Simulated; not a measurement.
AlGa3N4

The calculation's input:

```
crystal:
  lattice:
    - [-5.189705925, 0.0, -5.5320302945]
    - [-5.1974839481, 0.0, 5.5322870545]
    - [5.1935949365, 6.3908402748, -0.00012838]
  atoms:
    - { symbol: Al, position: [0.2910827887, 0.958394749, 0.25] }
    - { symbol: Al, position: [0.5410827887, 0.208394749, 0.75] }
    - { symbol: Al, position: [0.7910827887, 0.458394749, 0.25] }
    - { symbol: Al, position: [0.0410827887, 0.708394749, 0.75] }
    - { symbol: Ga, position: [0.2078394615, 0.543030176, 0.25] }
    - { symbol: Ga, position: [0.4578394615, 0.793030176, 0.75] }
    - { symbol: Ga, position: [0.7078394615, 0.043030176, 0.25] }
    - { symbol: Ga, position: [0.9578394615, 0.293030176, 0.75] }
    - { symbol: Ga, position: [0.8347544627, 0.6660528041, 0.0] }
    - { symbol: Ga, position: [0.0847544627, 0.9160528041, 0.5] }
    - { symbol: Ga, position: [0.3347544627, 0.1660528041, 0.0] }
    - { symbol: Ga, position: [0.5847544627, 0.4160528041, 0.5] }
    - { symbol: Ga, position: [0.9169817666, 0.0832115757, 0.0] }
    - { symbol: Ga, position: [0.1669817666, 0.3332115757, 0.5] }
    - { symbol: Ga, position: [0.4169817666, 0.5832115757, 0.0] }
    - { symbol: Ga, position: [0.6669817666, 0.8332115757, 0.5] }
    - { symbol: "N", position: [0.3947477159, 0.7359442668, 0.25] }
    - { symbol: "N", position: [0.6447477159, 0.9859442668, 0.75] }
    - { symbol: "N", position: [0.8947477159, 0.2359442668, 0.25] }
    - { symbol: "N", position: [0.1447477159, 0.4859442668, 0.75] }
    - { symbol: "N", position: [0.0288506018, 0.8541574757, 0.0] }
    - { symbol: "N", position: [0.2788506018, 0.1041574757, 0.5] }
    - { symbol: "N", position: [0.5288506018, 0.3541574757, 0.0] }
    - { symbol: "N", position: [0.7788506018, 0.6041574757, 0.5] }
    - { symbol: "N", position: [0.1068257868, 0.272985263, 0.0] }
    - { symbol: "N", position: [0.3568257868, 0.522985263, 0.5] }
    - { symbol: "N", position: [0.6068257868, 0.772985263, 0.0] }
    - { symbol: "N", position: [0.8568257868, 0.022985263, 0.5] }
    - { symbol: "N", position: [0.9751169109, 0.6424241847, 0.25] }
    - { symbol: "N", position: [0.2251169109, 0.8924241847, 0.75] }
    - { symbol: "N", position: [0.4751169109, 0.1424241847, 0.25] }
    - { symbol: "N", position: [0.7251169109, 0.3924241847, 0.75] }
basis:
  ecutwfc: 420
  xc_grid: 2
kpoints:
  mp_grid: { grid: [2, 2, 2], shift: [0.5, 0.5, 0.5] }
hamiltonian:
  xc: pbe
scf:
  occupations: { method: gaussian, width: 0.01 }
output:
  forces: true
  stress: true
  eigenvalues: true
  write_density: true
  write_potential: true
  elf: true
  volumetric_format: npy
```

Run with:

```sh
dft run input.yaml --threads 4 --pin off --max-ram 10240MiB --backend cpu --events-out ev --progress --plain --runs-dir out
```

Space group Pm; a cell that goes back to a database of computed crystals (as listed there, or changed since), not necessarily the ambient phase.

All numbers below come from DFT PBE, scalar-relativistic, plane waves, PAW.

Predict the valence pseudo-density and electron localisation function between the atoms.

Al–N (1.91 Å): ρ at the midpoint is about 0.67 e/Å³; the ELF peaks at about 0.90 between the atoms: a polar covalent bond.
Ga–N (1.96 Å): the density is about 0.72 e/Å³ at the midpoint; the ELF peaks at about 0.85 in the valence shell of N, 0.7 Å from its nucleus, and is about 0.45 at the midpoint.

Does the calculation give a band gap?

It is gapped, with a Kohn–Sham gap of 3.4 eV at the computed k-points (the band edges may lie off the mesh, which would make the gap smaller).

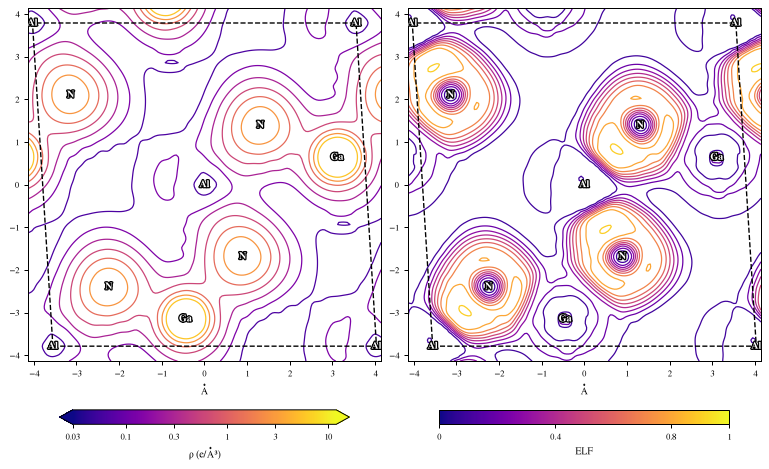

Computed valence pseudo-density and electron localisation function on the (001) plane of the calculation cell, in this order. 

The density is the valence pseudo-density of a PAW calculation; it isn't the true density close to the nuclei.

Time and hardware: a run of the PBE single point behind this (32 atoms in its input) took 6.3 s of wall time on 4 threads of AMD EPYC 7B13 (Zen 3), with a peak memory of 1.2 GiB. The host was shared, and the program was a development build.
